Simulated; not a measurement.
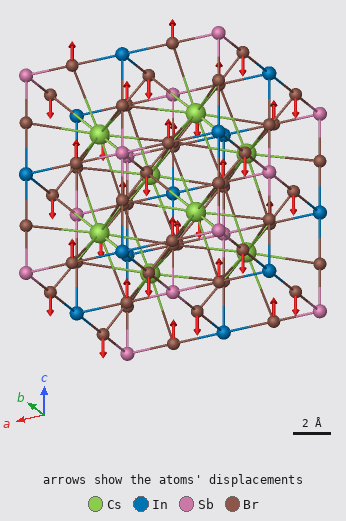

Normal modes of crystalline Cs₂InSbBr₆, space group Fm-3m (No. 225), at the zone centre. The optical levels lie at 19i (×3), 14 (×3), 18 (×3), 36 (×3), 53 (×3), 64 (×3), 69 (×3), 124 (×2), 125 (×3), 141 cm⁻¹. One mode is drawn. The red arrows give the relative displacements of the atoms. Style: ball-and-stick. Shown: the conventional cell (4 times the calculation's cell), from a free direction. Lengths and directions refer to the drawn axes.

Theory: DFT PBE, scalar-relativistic, plane waves, PAW. Set-up: plane-wave cutoff 420 eV; k-point mesh 6 × 6 × 6; occupations gaussian; smearing width 0.05 eV; no spin polarisation.

Frequencies are those without the non-analytic (LO–TO) term.

To which level does it belong?

The level at 36 cm⁻¹. This is the T₂u mode (triply degenerate; one member of the set is drawn), optical level 4 of 10, counted from below (1 lower level is imaginary, so the structure is unstable), silent by symmetry (neither infrared- nor Raman-active). The Cs and In and Sb atoms stay at rest; all motion is along c; atoms of one kind move against one another, with no net shift of their sublattice.

The PBE phonon run behind this took 3.2 min (wall time) on 2 threads of Arm Neoverse V2, with a peak memory of 1.5 GiB. Launch command: `dft run input.yaml --threads 2 --pin off --max-ram 5120MiB --backend cpu --events-out ev --progress --plain --runs-dir out`. The host was shared with other jobs. The program was a development build.
